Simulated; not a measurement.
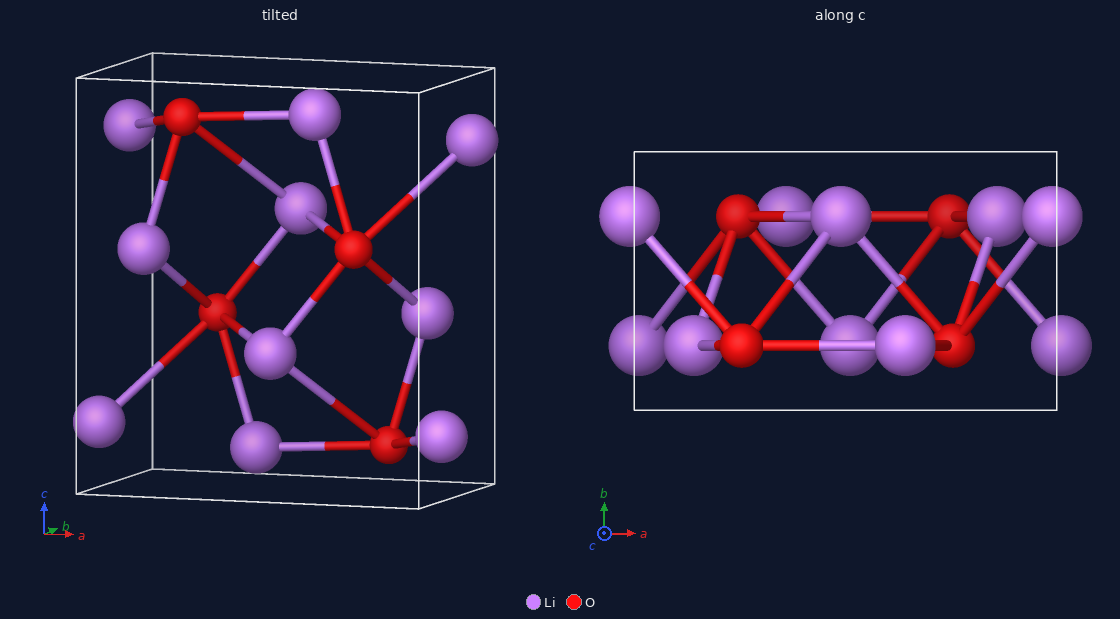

Drawn in the ball-and-stick manner and seen slightly off an axis and along the c axis. The conventional unit cell is drawn as a box.

Li2O, space group Pnma (No. 62), a = 5.054 Å, b = 3.090 Å, c = 5.812 Å, α = 90.00°, β = 90.00°, γ = 90.00°. It goes back to a structure listed in the Materials Project. Earlier steps of the study, as a rule a relaxation of our own, may have changed the cell and positions, so they can lie some per cent off the listed ones. It was run through an electronic-structure code as a DFT input.

This one geometry was computed with an electronic-structure code (DFT, plane waves, PAW) at four levels of theory: PBE0, r2SCAN, HSE06 and PBE. It was relaxed beforehand with r2SCAN.

**Which level gives the highest pressure at this volume, and what does that say about its equilibrium volume?**

Highest: PBE (3.2 GPa), which points to the largest equilibrium volume. Lowest, with the smallest volume: PBE0 (-0.4 GPa), r2SCAN (0.0 GPa) and HSE06 (-0.5 GPa). Levels within 0.5 GPa of each other can't be told apart.

**How does the band gap change with the level of theory?**

PBE: a gap of 5.78 eV, direct; r2SCAN: a gap of 6.58 eV, direct; HSE06: a gap of 7.49 eV, direct; PBE0: a gap of 8.24 eV, direct.

**Collect the results in a table.**

| level | cutoff (eV) | k-mesh of the run's cell | gap (eV) | pressure (GPa) |
| --- | --- | --- | --- | --- |
| PBE0 | 420 | 4×6×4 | 8.24 | -0.4 |
| r2SCAN | 500 | 6×8×4 | 6.58 | 0.0 |
| HSE06 | 420 | 4×6×4 | 7.49 | -0.5 |
| PBE | 420 | 6×8×4 | 5.78 | 3.2 |

Gaps are taken on the k-mesh, the band path or extra points of each run.

Wall time of the runs with 12 atoms in the input: PBE band structure, 19 s; r2SCAN single point, 26 s; PBE0 single point, 62 s; HSE06 single point, 2 min. They ran on one NVIDIA H100 GPU, with 2 threads of AMD EPYC 7R13 (Zen 3). Each time covers all that its run computed. The hosts were shared, and the program was a development build.
